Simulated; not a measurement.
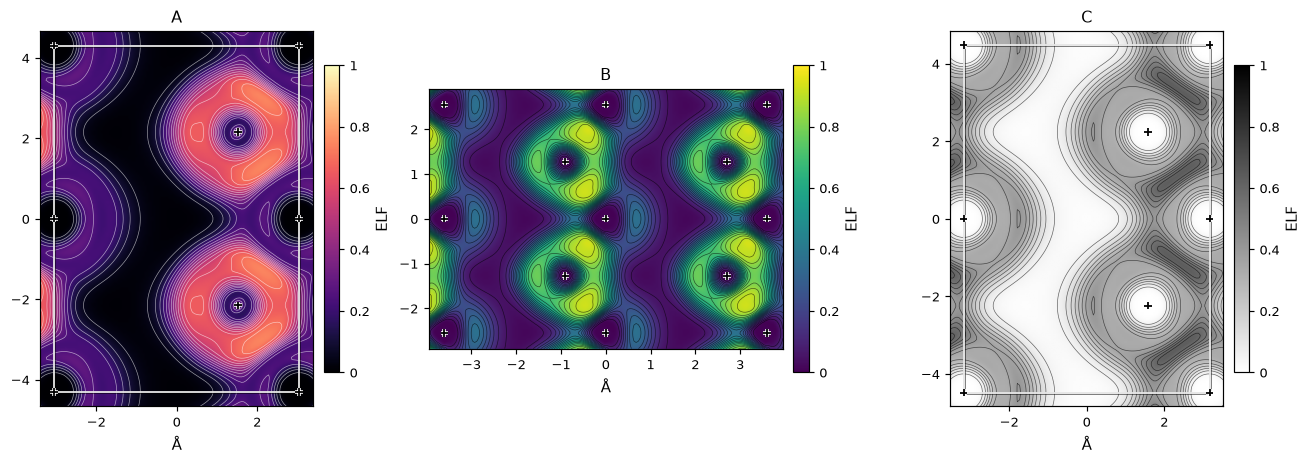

The ELF of 3 systems, each on a plane through atoms (crosses mark nuclei in the plane).

All numbers below come from DFT PBEsol, scalar-relativistic, plane waves, PAW.

System 1: InAs, the (110) plane of the conventional cell. Space group F-43m; a cell that goes back to a database of computed crystals (as listed there, or changed since), not necessarily the ambient phase.

System 2: Sn, the (101) plane of the conventional cell. Space group Fd-3m; a cell that goes back to a database of computed crystals (as listed there, or changed since), not necessarily the ambient phase; computed pressure about 5 GPa in this cell.

```xyz
8
Lattice="6.3352 0.0000 0.0000 0.0000 6.3352 0.0000 0.0000 0.0000 6.3352" Properties=species:S:1:pos:R:3 pbc="T T T"
Sn    3.1676    0.0000    0.0000
Sn    0.0000    3.1676    0.0000
Sn    0.0000    0.0000    3.1676
Sn    3.1676    3.1676    3.1676
Sn    4.7514    1.5838    1.5838
Sn    1.5838    4.7514    1.5838
Sn    1.5838    1.5838    4.7514
Sn    4.7514    4.7514    4.7514
```

System 3: BN, the (110) plane of the conventional cell. Space group F-43m; a cell that goes back to a database of computed crystals (as listed there, or changed since), not necessarily the ambient phase.

```cif
data_structure
_symmetry_space_group_name_H-M 'P 1'
_symmetry_Int_Tables_number 1
_cell_length_a 3.6057
_cell_length_b 3.6057
_cell_length_c 3.6057
_cell_angle_alpha 90.000
_cell_angle_beta 90.000
_cell_angle_gamma 90.000
_cell_volume 46.88
loop_
_atom_site_label
_atom_site_type_symbol
_atom_site_fract_x
_atom_site_fract_y
_atom_site_fract_z
_atom_site_occupancy
B1 B 0.50000 0.50000 0.00000 1
B2 B 0.00000 0.50000 0.50000 1
B3 B 0.00000 0.00000 0.00000 1
B4 B 0.50000 0.00000 0.50000 1
N1 N 0.75000 0.75000 0.25000 1
N2 N 0.25000 0.75000 0.75000 1
N3 N 0.25000 0.25000 0.25000 1
N4 N 0.75000 0.25000 0.75000 1
```

Match each panel to its system.

Answer. Panel A is system 1, InAs: the plane holds In and As. In–As (2.64 Å): the ELF peaks at about 0.75 between the atoms. Panel B is system 3, BN: the plane holds B and N. B–N (1.56 Å): the ELF peaks at about 0.95 between the atoms, as expected for a polar covalent bond. Panel C is system 2, Sn: the plane holds Sn. Sn–Sn (2.74 Å): the ELF peaks at about 0.65 between the atoms.

Timing: 3 timed runs behind this (inputs of 2 atoms) took 0.83 to 8.9 s of wall time each, on one thread of AMD EPYC 9R45 (Zen 5). Launch command: `dft run input.yaml --threads 1 --pin off --max-ram 2560MiB --backend cpu --events-out ev --progress --plain --runs-dir out`. The hosts were shared with other jobs. The program was a development build.
